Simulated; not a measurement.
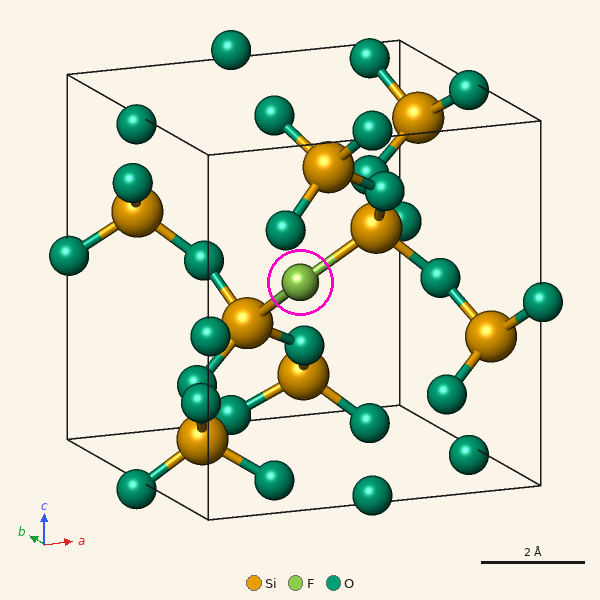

Drawn in the ball-and-stick manner and seen slightly off an axis. Thin lines show the supercell, with boundary atoms drawn in all their periodic places. The host is SiO2, in a cell of 24 sites, and the cell is neutral. A ring marks the defect's site.

Question: Spot the defect.

Answer: Fluorine on an oxygen site (a substitutional impurity). It is bonded to two Si in a bent arrangement at about 1.8 Å.

Results below were computed with an electronic-structure code, DFT PBEsol, scalar-relativistic, plane waves, PAW; the settings were E_cut = 420 eV, a 2×2×2 k-point mesh, Gaussian smearing of 0.02 eV, collinear spins.

Question: Is there a net spin in the supercell?

Answer: Yes, 1.0 μB in the cell.

The atoms were relaxed in the host's cell with DFT PBEsol, scalar-relativistic, plane waves, PAW.

Run time: the PBEsol relaxation behind this (24 atoms in its input) took 49 s of wall time on 8 threads of Arm Neoverse V1, with a peak memory of 1.2 GiB. The machine was shared, so the time is rough. The program was a development build.
